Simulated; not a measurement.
## ZrCuSiP (space group P4/nmm, No. 129): the states at the Fermi level

Input

```yaml
crystal:
  lattice:
    - [3.593484, 0.0, 0.0]
    - [0.0, 3.593484, 0.0]
    - [0.0, 0.0, 9.526377]
  atoms:
    - { symbol: Zr, position: [0.0, 0.5, 0.771383] }
    - { symbol: Zr, position: [0.5, 0.0, 0.228617] }
    - { symbol: Si, position: [0.5, 0.5, 0.0] }
    - { symbol: Si, position: [0.0, 0.0, 0.0] }
    - { symbol: Cu, position: [0.5, 0.5, 0.5] }
    - { symbol: Cu, position: [0.0, 0.0, 0.5] }
    - { symbol: P, position: [0.0, 0.5, 0.328187] }
    - { symbol: P, position: [0.5, 0.0, 0.671813] }
basis:
  ecutwfc: 420
kpoints:
  mp_grid: { grid: [12, 12, 4] }
hamiltonian:
  xc: pbe
  pseudopotentials: { kind: paw }
scf:
  occupations: { method: gaussian, width: 0.05 }
output:
  forces: true
  eigenvalues: true
  eigenstates:
    nscf_kmesh: { grid: [30, 30, 12] }
    top_band: c6
    de_dk: true
    localisation: true
  stress: true
checkpoint:
  write: ck
  compress: false
  write_wavefunctions: false
  write_every: 100000
```

Command:

```sh
dft run input.yaml --threads 2 --pin off --max-ram 5120MiB --backend cpu --events-out ev --progress --plain --runs-dir out
```

Computed with an electronic-structure code, DFT PBE, scalar-relativistic, plane waves, PAW; levels and slopes on a dense k mesh at the converged density. No spin polarisation. The levels come from a k mesh of 30×30×12 points. The geometry was not relaxed. The cell comes from a database of computed structures, not from a measurement.

Part 1: The sheets

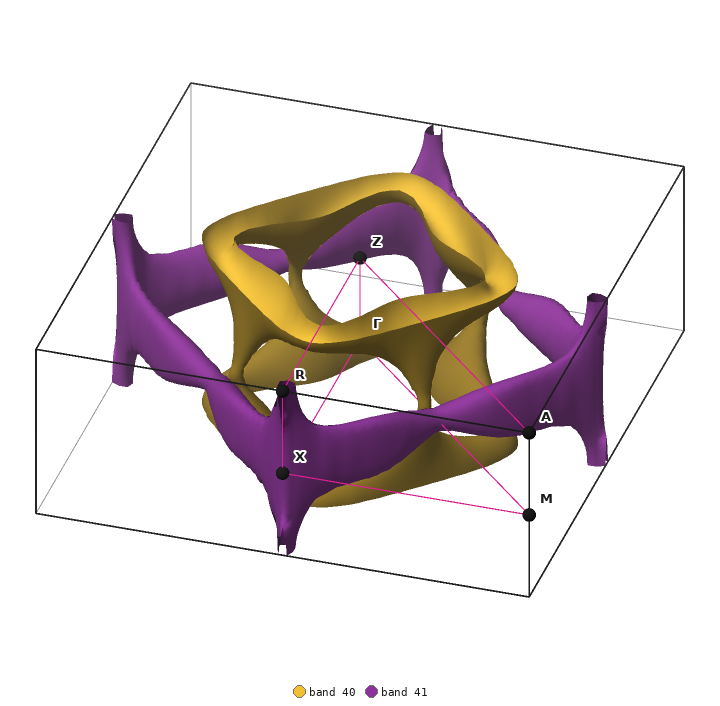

Computed Fermi surface of this crystal. Each colour is one band. The brighter face of a sheet looks towards empty states.

Q: Describe the Fermi surface sheet by sheet.

A: Two bands cross the Fermi level; this is a three-dimensional metal. One further band (42) crosses it only in tiny pockets, up to 24 meV deep, and is left out of the picture of the sheets.

Band 40: one open hole tube parallel to Γ–Z.
Band 41: an open electron network that joins neighbouring zones in all directions (4.1 % of the zone).
The shape of the surface of all these bands changes its kind within 0.04 eV of this level, so small parts may appear, vanish, join or separate.

Q: How large are the density of states and the plasma frequency?

A: The density of states at the Fermi level is 1.3 states/eV per primitive cell. The intraband plasma frequencies along the cartesian axes x, y and z of the cell as given are 3.1, 3.1 and 2.0 eV.

Part 2: Nesting

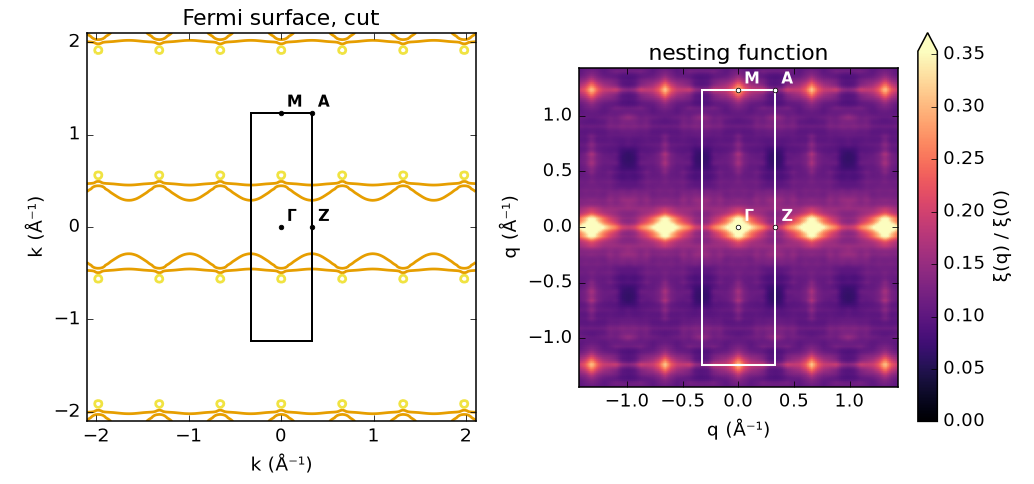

This crystal: a cut of the Fermi surface and the nesting function ξ(q) = Σ δ(ε_k) δ(ε_k+q) over all sheets (each δ a Gaussian as wide as the level changes between mesh points, at least 0.03 eV; heights depend on it), both in the plane through Γ, Z and M.

Q: Where is the strongest nesting away from q = 0?

A: The highest maximum lies at M, at q = (−0.50, −0.50, 0.00) in units of the primitive reciprocal vectors. It reaches 0.32 of the value at q = 0, against a mean of 0.08. A peak of ξ alone doesn't prove an instability there.

Part 3: Cuts and bands

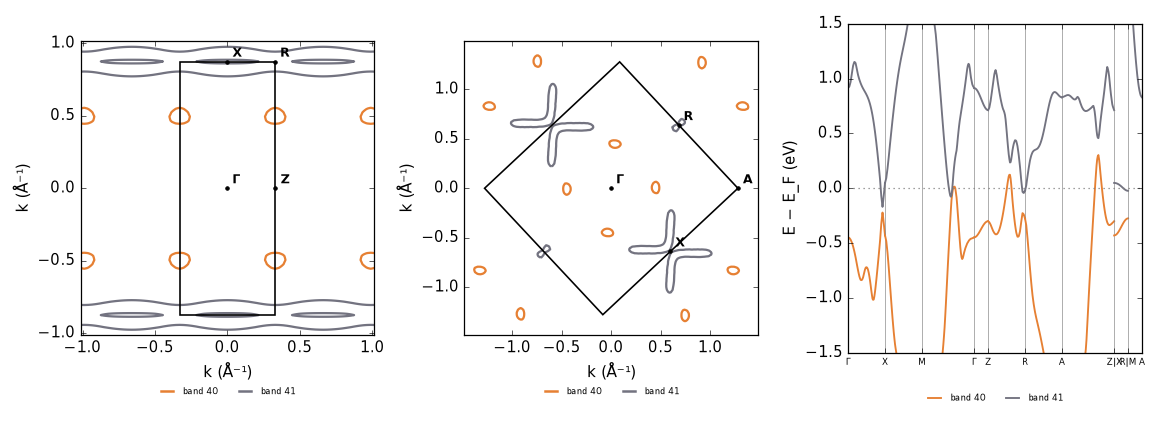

This crystal: cuts through the Fermi surface in the plane through Γ, Z and R and the plane through Γ, A and R, and the bands that cross the Fermi level.

Q: For each band, read its level at the labelled points (eV from the Fermi level).

A:
```tsv
band	Γ	Z	M	A	R	X
band 40	−0.45	−0.30	below	below	−0.27	−0.43
band 41	+0.91	+0.71	above	+0.83	−0.02	+0.05
```

Negative values are filled states; "above" and "below" lie outside the plotted window.

Part 4: Weight on the atoms

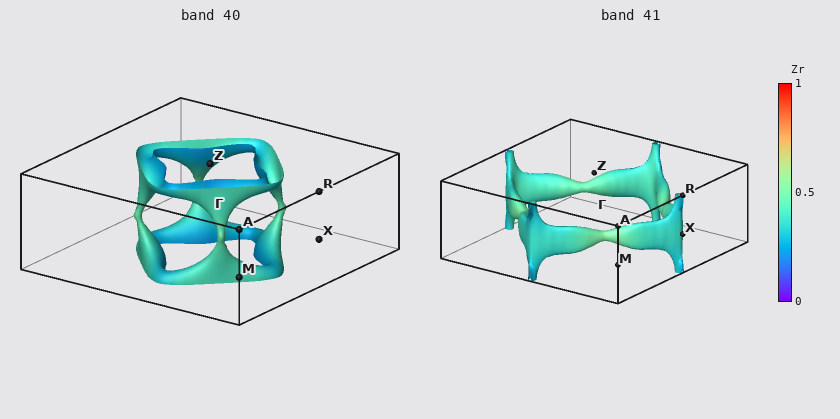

Fermi surface of this crystal, coloured by the weight of the states on Zr (Voronoi cells).

Q: How much Zr character do the sheets have, and what else?

A: Band 40: Zr (35 %), Si (24 %), P (21 %) and Cu (19 %). Band 41: Zr (39 %), Si (30 %), Cu (15 %) and P (15 %).

Spin-orbit coupling is left out; with Zr it can split, shift or remove sheets. A band edge lies within 0.03 eV of the Fermi level, so pockets and density of states there aren't settled. Necks and pockets thinner than about two mesh steps aren't resolved, so separate pockets may in truth be joined.

The run (self-consistency and the dense mesh) took 5 min on 2 threads of Arm Neoverse N1, on a shared host, peak memory 2.3 GiB.
